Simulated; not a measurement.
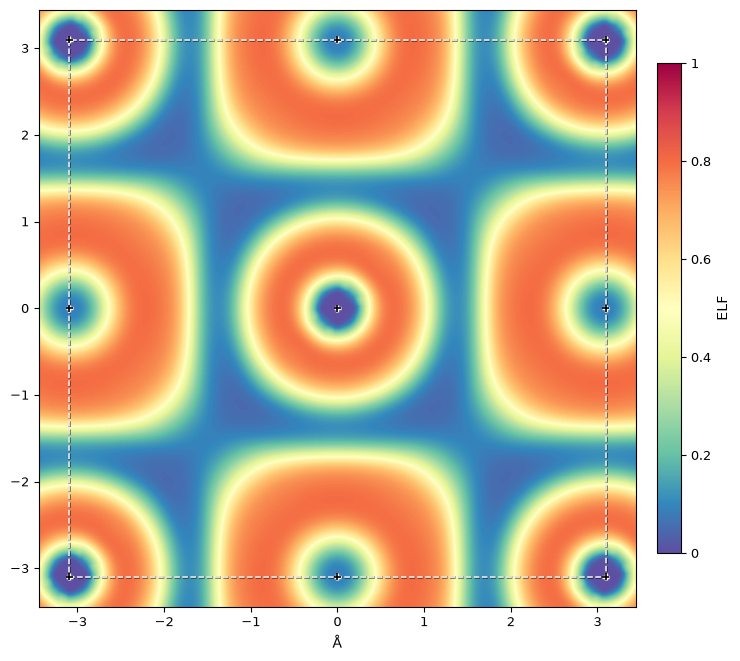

The ELF on a plane through atoms (crosses mark nuclei in the plane).

Method: DFT, LDA, PAW with the program's default frozen-core files, scalar-relativistic.

Candidates:
A. TiNi, a = 2.84 Å, b = 2.84 Å, c = 3.72 Å, α = 90.00°, β = 90.00°, γ = 90.00°. Space group P4/mmm; a structure from a database of computed crystals, not necessarily the ambient phase; computed pressure about −23 GPa in this cell; the program warned that a starting moment wasn't kept; spin-polarised, but the moments vanished.
B. EuSe, a = 6.19 Å, b = 6.19 Å, c = 6.19 Å, α = 90.00°, β = 90.00°, γ = 90.00°. Space group Fm-3m; computed pressure about −10 GPa in this cell; computed without spin polarisation; no Hubbard U on the f states and no spin–orbit coupling.

> Which candidate gave the map?

Candidate B: EuSe on the (001) plane of the conventional cell, which holds Eu and Se. Eu–Se (3.10 Å): the ELF is about 0.20 at the midpoint (no localised pair shows between them).

Of two timed runs behind this (inputs of 2 atoms), the shorter took 5 s of wall time and the longer 19 s, on one thread of Arm Neoverse V2. The hosts were shared with other jobs. The program was a development build.
